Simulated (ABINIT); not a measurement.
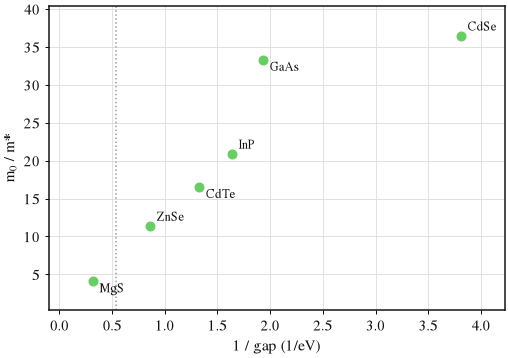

Inverse electron mass at the conduction-band bottom at Γ (harmonic mean of the principal masses, from density-functional perturbation theory in ABINIT) against the inverse direct gap on the same cell, functional and potentials, for zincblende compounds. No spin polarisation, no spin-orbit coupling; potentials: JTH PAW LDA v2.0, PseudoDojo NC SR LDA v0.4.1 standard, PseudoDojo NC SR PBE v0.4.1 standard, PseudoDojo NC SR PBEsol v0.4 stringent and PseudoDojo NC SR PBEsol v0.4.1 standard.

```csv
compound,functional,a (Å),gap at Γ (eV),m*/m0
CdSe,LDA,6.141,0.262,0.0274
GaAs,PBE,5.653,0.517,0.0300
InP,PBEsol,5.861,0.611,0.048
CdTe,PBEsol,6.410,0.753,0.060
ZnSe,PBEsol,5.668,1.168,0.088
MgS,LDA,5.666,3.166,0.243
```

Question: ZnS (LDA, a = 5.404 Å) has a gap of 1.851 eV (dotted line). Estimate its electron mass.

Answer: The two-band k·p rule m0/m* = 1 + Ep/Eg turns each pair into an energy Ep: CdSe 9.3, GaAs 16.7, InP 12.2, CdTe 11.7, ZnSe 12.2 and MgS 9.9 eV, with a median of 11.9 eV. Ep varies from compound to compound, so the gap fixes the mass only roughly. With the median, m*/m0 = 1/(1 + 11.9/1.851) = 0.134. The run gives 0.153 (Ep = 10.3 eV), so the estimate is 12 % low.

This Ep is only what the two-band rule gives at this level of theory; tabulated Kane energies are larger. An understated gap makes such a mass too light. Spin-orbit coupling is left out, which matters for Te, In, Se and As. The usual form of CdSe is wurtzite, though both occur. GaAs: the cell was built from a pattern and not relaxed, so its bond lengths can be off. The usual form of MgS is rocksalt.

Cost: 14 timed runs behind this (inputs of 2 atoms) took 10 s to 2.4 min of wall time each (median 33 s), on 1 to 4 threads or MPI ranks of various AMD EPYC, Arm Neoverse and Intel Xeon processors. Of these: LDA single point (3 runs), 12 to 27 s each on one thread; PBE single point, 38 s on one thread; PBEsol single point (3 runs), 21 to 91 s each on 1 to 4 threads or MPI ranks. Launch command of the longest: `abinit run.abi > log 2>&1`. This isn't a like-for-like benchmark. The hosts were shared with other jobs.
